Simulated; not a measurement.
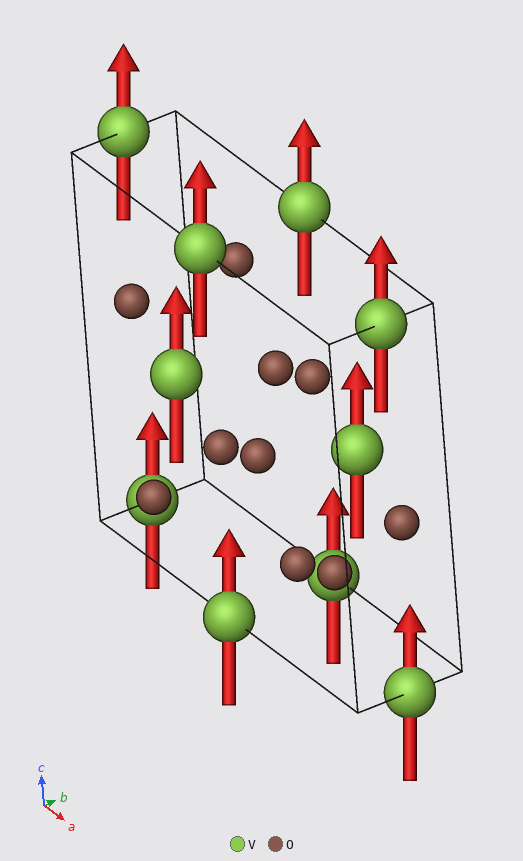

The crystal in a spheres-only representation, seen slightly off an axis. The wireframe shows the cell (the run's own, in a reduced setting). Arrows are the site magnetic moments above 0.25 μB (those induced on non-metal atoms are left out); longer means larger, and red and blue are up and down (without spin-orbit coupling the axis itself is arbitrary).

This is the state reached for VO2. Electronic-structure method: DFT PBE, scalar-relativistic, plane waves, PAW. Parameters: plane waves up to 420 eV, k-points about 0.18 Å⁻¹ apart, Gaussian smearing of 0.1 eV, collinear spins.

Question: Describe the spin arrangement.

Answer: Ferromagnetic (within this cell). Site moments: 4 V +0.8 μB. The net spin moment of the whole cell is 4.0 μB, including what lies between the atoms and on sites without an arrow.

Starting structure: a structure listed in the Materials Project, with elements exchanged, so it need not be a known form of the compound. Atoms and cell were optimised with DFT PBE, scalar-relativistic, plane waves, PAW.

Cost: the PBE cell relaxation behind this (12 atoms in its input) took 78 s of wall time on 2 threads of Intel Xeon Platinum 8259CL (Skylake/Cascade Lake), with a peak memory of 0.98 GiB. The host was shared with other jobs. The program was a development build.
